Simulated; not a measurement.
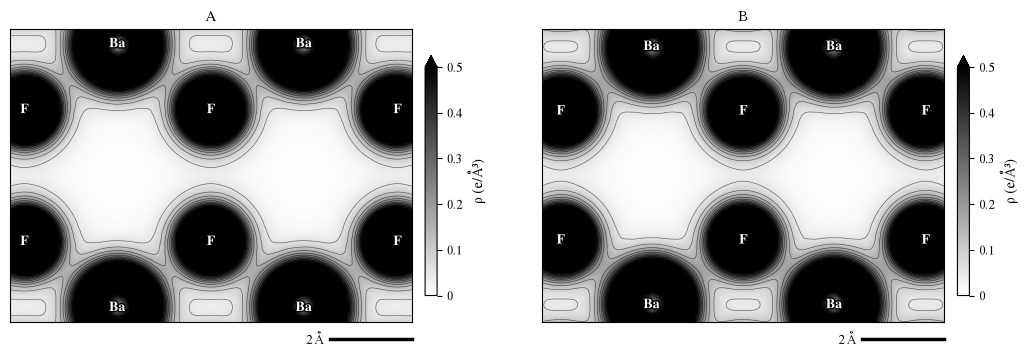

BaF₂. The valence pseudo-density of two cells that differ in size, on the (011̄) plane of each (indices in the axes of the calculation cell), at one length scale and on one colour scale; one has 20.9 and the other 22.3 Å³ an atom.

The calculation used DFT PBE, scalar-relativistic, plane waves, PAW.

The density is the valence pseudo-density of a PAW calculation; it isn't the true density close to the nuclei.

The larger cell:

```yaml
crystal:
  lattice:
    - [0.00000, 3.22381, 3.22381]
    - [3.22381, 0.00000, 3.22381]
    - [3.22381, 3.22381, 0.00000]
  atoms:
    - { symbol: Ba, position: [0.00000, 0.00000, 0.00000] }
    - { symbol: F, position: [0.25000, 0.25000, 0.25000] }
    - { symbol: F, position: [0.75000, 0.75000, 0.75000] }
```

The smaller cell: a = 4.460 Å, b = 4.460 Å, c = 4.460 Å, α = 60.00°, β = 60.00°, γ = 60.00°.

Which is the denser cell? Describe the effect of the change.

Answer. Panel B is the smaller cell, by 6 % in volume. From the larger cell to the smaller, the shortest Ba–F contact goes from 2.79 to 2.73 Å, and the density at its midpoint from 0.19 to 0.21 e/Å³; the pressure goes from −4.1 to −1.5 GPa; the Kohn–Sham gap goes from 6.3 eV to 6.6 eV.

Timing: two timed runs behind this (PBE single point; inputs of 3 atoms) needed 1.3 s of wall time each, on one thread of Intel Xeon Platinum 8488C (Sapphire Rapids). Launch command: `dft run input.yaml --threads 1 --pin off --max-ram 2560MiB --backend cpu --events-out ev --progress --plain --runs-dir out`. The hosts were shared, and the program was a development build.
